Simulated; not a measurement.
A periodic structure is given below.

Space group P6_3/mmc (No. 194). a = 3.955 Å, b = 3.955 Å, c = 5.359 Å, α = 90.00°, β = 90.00°, γ = 120.00°
| atom | site | symmetry | x | y | z |
| --- | --- | --- | --- | --- | --- |
| Te | 2c | -6m2 | 0.3333 | 0.6667 | 0.2500 |
| Ni | 2a | -3m. | 0.0000 | 0.0000 | 0.0000 |

Question: Characterise the structure given above.

Answer: Chemical formula NiTe. Space group: P6_3/mmc (No. 194). Lattice: primitive hexagonal. This arrangement goes by the name nickel arsenide (NiAs) type. The cell comprises 2 formula units: 2 Ni, 2 Te. Te is linked to six Ni at 2.65 Å. Ni is coordinated by six Te in a distorted octahedral arrangement at 2.65 Å. Some metal-metal contacts may not be counted. The bonds build a three-dimensional framework.

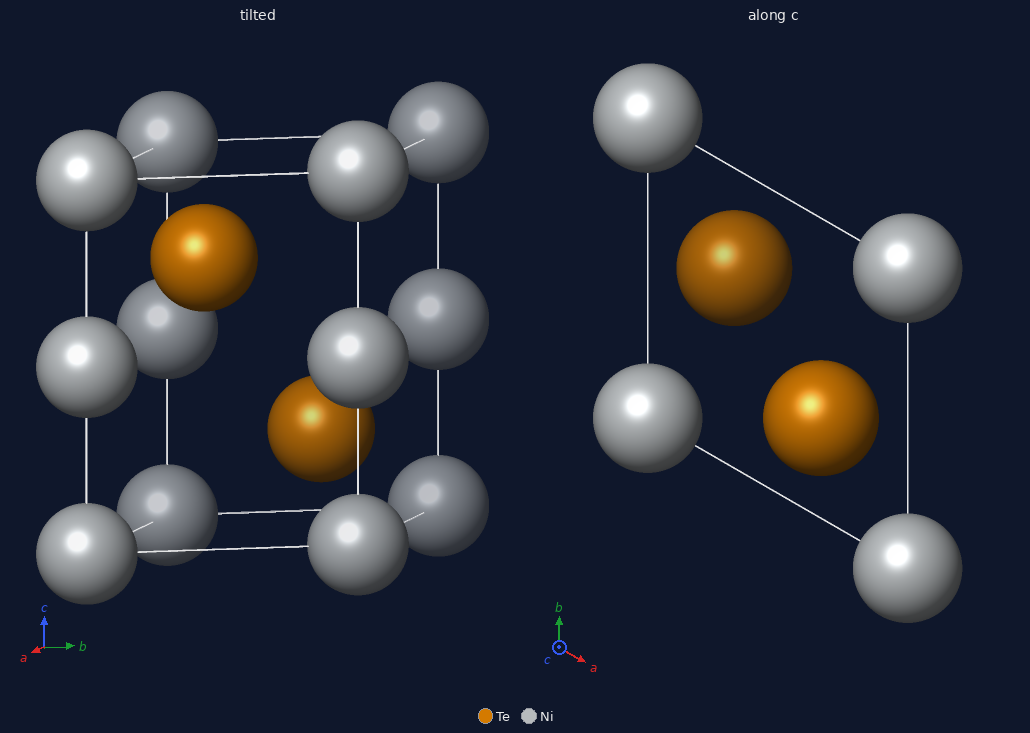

This spheres-only model is shown slightly off an axis and along the c axis. One conventional unit cell is framed, with atoms on its boundary repeated.

The initial geometry was a structure as deposited in the Crystallography Open Database. Earlier steps of the study may have refined or changed the cell and positions. It went into a calculation with the program.

Run time: the run behind this (4 atoms in its input) took 4.1 s on 4 threads of AMD EPYC 9R45 (Zen 5), with a peak memory of 0.7 GiB. The command was `dft run input.yaml --threads 4 --pin off --max-ram 9216MiB --backend cpu --events-out ev --progress --plain --runs-dir out`. The host was shared, and the program was a development build.
